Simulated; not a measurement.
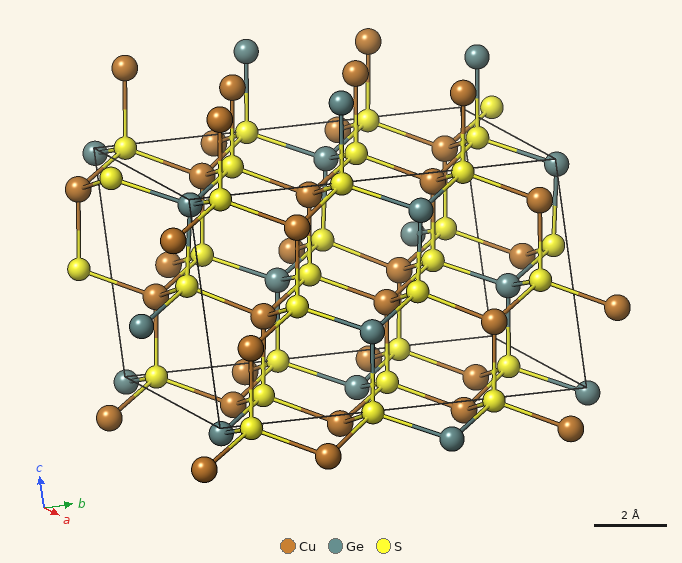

The crystal in a ball-and-stick representation, seen slightly off an axis. The lines enclose the conventional unit cell; boundary atoms appear with their images. Atoms of adjacent cells appear where they bond to atoms in the box.

Cu₂GeS₃, space group Cc (No. 9), a = 6.423 Å, b = 11.211 Å, c = 6.443 Å, α = 90.00°, β = 109.04°, γ = 90.00°. It goes back to a structure listed in the Materials Project. Earlier steps of the study may have refined or changed the cell and positions. The program was used for an electronic-structure calculation on it.

This one geometry was computed with an electronic-structure code (DFT, plane waves, PAW) at five levels of theory: HSE06, r2SCAN, PBE, PBE with spin-orbit coupling and PBE0. It was relaxed beforehand with r2SCAN.

> Which level gives the highest pressure at this volume, and what does that say about its equilibrium volume?

Highest: PBE (2.7 GPa) and PBE with spin-orbit coupling (2.7 GPa), which points to the largest equilibrium volume. Lowest, with the smallest volume: r2SCAN (0.0 GPa). Levels within 0.5 GPa of each other can't be told apart.

> How does the band gap change with the level of theory?

PBE with spin-orbit coupling: a gap of 0.18 eV, indirect; PBE: a gap of 0.19 eV, indirect, though the smallest direct gap is only 8 meV larger; r2SCAN: a gap of 0.43 eV, direct; HSE06: a gap of 1.21 eV, direct; PBE0: a gap of 1.88 eV, direct.

> Collect the results in a table.

| level | cutoff (eV) | k-mesh of the run's cell | gap (eV) | pressure (GPa) |
| --- | --- | --- | --- | --- |
| HSE06 | 420 | 4×4×2 | 1.21 | 1.0 |
| r2SCAN | 500 | 6×6×4 | 0.43 | 0.0 |
| PBE | 420 | 6×6×4 | 0.19 | 2.7 |
| PBE with spin-orbit coupling | 420 | 6×6×4 | 0.18 | 2.7 |
| PBE0 | 420 | 4×4×2 | 1.88 | 0.7 |

Gaps are taken on the k-mesh, the band path or extra points of each run.

Cost: 5 timed runs behind this (inputs of 12 atoms) took 19 s to 2.2 min of wall time each (median 28 s), on one NVIDIA H100 GPU, with 2 threads of AMD EPYC 7R13 (Zen 3). Among them: r2SCAN single point, 19 s; PBE band structure, 22 s; HSE06 single point, 1.7 min; PBE0 single point, 2.2 min. This isn't a like-for-like benchmark. The hosts were shared, so the times are rough. The program was a development build.
